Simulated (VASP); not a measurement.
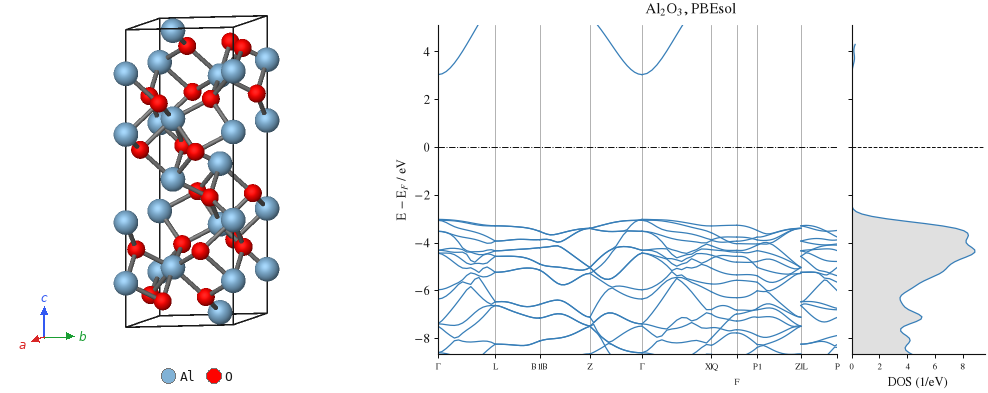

Write a caption that states what the plot shows.

Band structure and density of states of corundum-type Al2O3, space group R-3c, 10 atoms in the primitive cell (a = 4.772 Å, c = 13.006 Å (hexagonal axes)), beside the structure. Computed with VASP 6.6.1: PBEsol, VASP PAW PBE potentials, release 64 (Al, O), no spin polarisation, no spin-orbit coupling, 6×6×6 k mesh, 520 eV cutoff, Gaussian smearing of 0.02 eV. Energies are counted from the Fermi level, put mid-gap where there is a gap. The DOS curve is built from the levels of the k mesh with Gaussians 0.55 eV wide, which also blur the band edges; ripples of that width can come from the mesh.

The bands leave a gap. The gap along this path is 6.06 eV and direct: both edges lie at Γ. The top valence level at Γ is a single band, not degenerate (spin aside). The next level lies only 0.04 eV lower.

The PAW data sets were made with another functional. LDA, GGA and most meta-GGA functionals understate gaps. The cell was derived from a database entry in an earlier step, so it needn't be the measured one. In reduced coordinates of the cell that was run, L is (0.5, 0, 0), B1 is (0.5, 0.234, −0.234), B is (0.766, 0.5, 0.234), Z is (0.5, 0.5, 0.5), X is (0.367, 0, −0.367), Q is (0.633, 0.367, 0), F is (0.5, 0.5, 0), P1 is (0.633, 0.633, 0.234) and P is (0.766, 0.367, 0.367).

Time and hardware: the PBEsol band structure behind this (10 atoms in its input) needed 2.5 min of wall time on 4 MPI ranks of AMD EPYC 7R13 (Zen 3). Command: `mpirun -np 4 vasp_std > vasp.out`. The host was shared with other jobs, which can slow a run.
